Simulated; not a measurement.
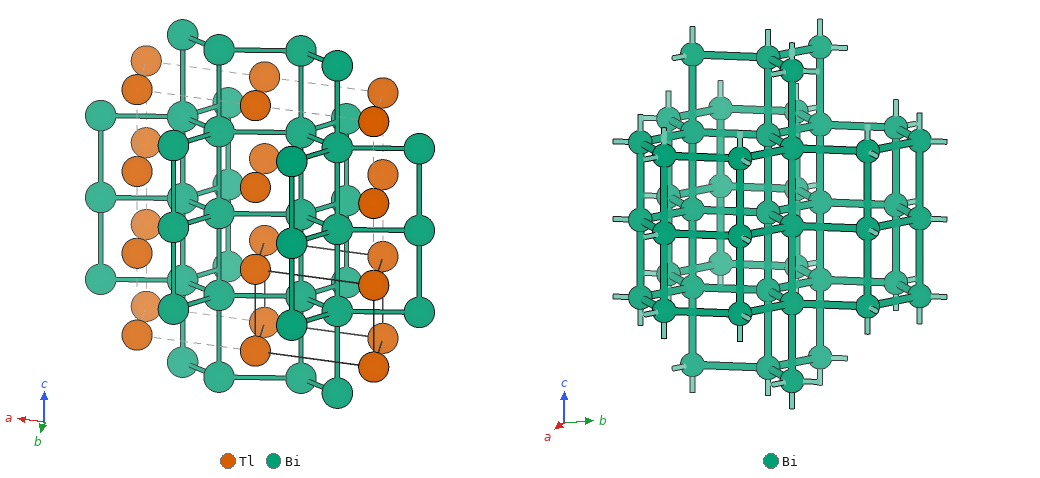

Left: the structure. Right: its underlying net. Nodes are coloured by element. Edges to nodes outside the piece are drawn as stubs.

The compound is TlBi₂ (space group P6/mmm, No. 191), taken as the end point of a relaxation at a target pressure of 10 GPa with the program, DFT PBE, scalar-relativistic, plane waves, PAW.

Bonds are taken as Bi–Bi below 3.6 Å; Tl is left out of the net, as the electropositive filling of the structure; no other contact counts. Simplification: prune 0- and 1-connected atoms, fold 2-connected ones into links.

The result is a uninodal 5-connected, three-periodic net: Bi is a 5-connected node. It is the bnn net, known from eclipsed honeycomb layers linked along c. It is a single net, without interpenetration.

```tsv
node	links	point symbol	coordination sequence
Bi	5	4⁶·6⁴	5 14 29 50
```

Cost: the run behind this (3 atoms in its input) needed 52 s (wall time) on one thread (processor not recorded). The program was a development build.
